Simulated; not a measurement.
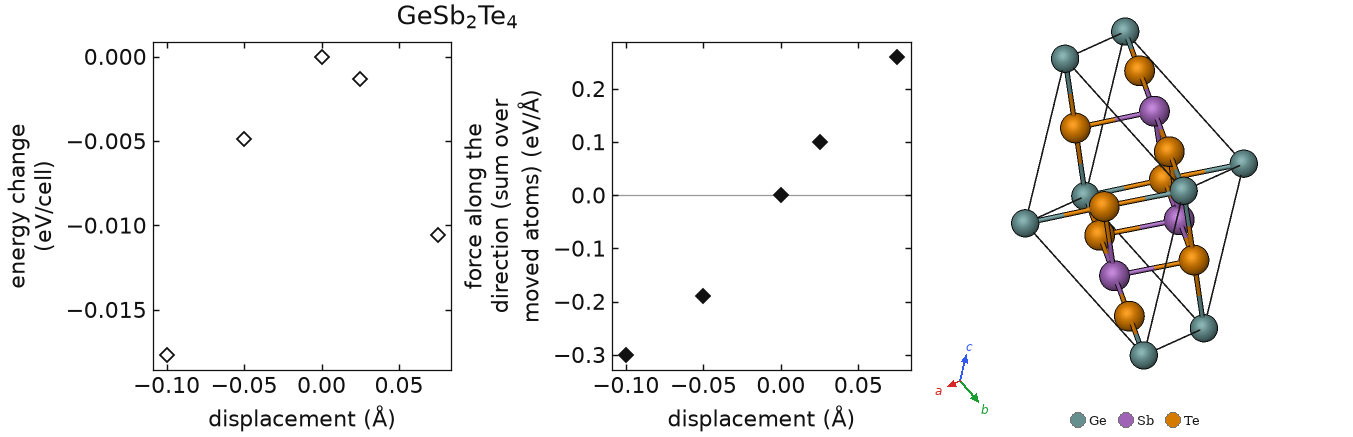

The plot gives the computed energy change and force along the direction (sum over moved atoms) against displacement for GeSb₂Te₄, space group I-4m2 (No. 119). The cell is drawn beside the plot.

Structure:
```
CELL_PARAMETERS angstrom
-3.05836 3.05836 6.06589
3.05836 -3.05836 6.06589
3.05836 3.05836 -6.06589
ATOMIC_POSITIONS crystal
Ge 0.00000 0.00000 0.00000
Sb 0.50000 0.50000 0.00000
Sb 0.25000 0.75000 0.50000
Te 0.50348 0.00348 0.50000
Te 0.24616 0.24616 0.00000
Te 0.99652 0.49652 0.50000
Te 0.75384 0.75384 0.00000
```

Method: all atoms of one element of a crystal moved along a line, all else fixed, by plane-wave density functional theory with PAW datasets, free energies less that of the undisturbed cell; scalar-relativistic. Level: PBE, no spin polarisation.

wave cutoff 420 eV; k mesh 10×10×10; occupations Gaussian; smearing width 0.15 eV; k shift (0, 0, 0) (mesh steps); start relaxed; moved element Te; direction (0, −0.9999, −0.01379) (Cartesian unit vector).

Does the undistorted structure sit at the bottom of the curve?

No: the energy falls on both sides, so the starting structure is a maximum along this path and is unstable to this distortion.

Where does the curve of the energy change have its lowest point?

The lowest computed point is at displacement −0.100 Å (−0.0177 eV/cell), at the edge of the range, so the minimum may lie beyond it; the curve passes over a maximum at 0.000 Å (0.0000 eV/cell).

The computed values:

```json
{"displacement (Å)": "-0.100", "energy change (eV/cell)": "-0.0177", "force along the direction (sum over moved atoms) (eV/Å)": "-0.3009"}
{"displacement (Å)": "-0.050", "energy change (eV/cell)": "-0.0049", "force along the direction (sum over moved atoms) (eV/Å)": "-0.1901"}
{"displacement (Å)": "0.000", "energy change (eV/cell)": "0.0000", "force along the direction (sum over moved atoms) (eV/Å)": "0.0000"}
{"displacement (Å)": "0.025", "energy change (eV/cell)": "-0.0013", "force along the direction (sum over moved atoms) (eV/Å)": "0.1001"}
{"displacement (Å)": "0.075", "energy change (eV/cell)": "-0.0106", "force along the direction (sum over moved atoms) (eV/Å)": "0.2604"}
```

Cost: 5 of the runs behind this (PBE single point; inputs of 7 atoms) needed 1.8 to 5.5 min of wall time each (median 5.1 min), on 2 threads of Intel Xeon at 2.5 GHz (Skylake/Cascade Lake). Launch command: `dft run input.yaml --threads 2 --pin off --max-ram 5120MiB --backend cpu --events-out ev --progress --plain --runs-dir out`. The hosts were shared with other jobs. The program was a development build.
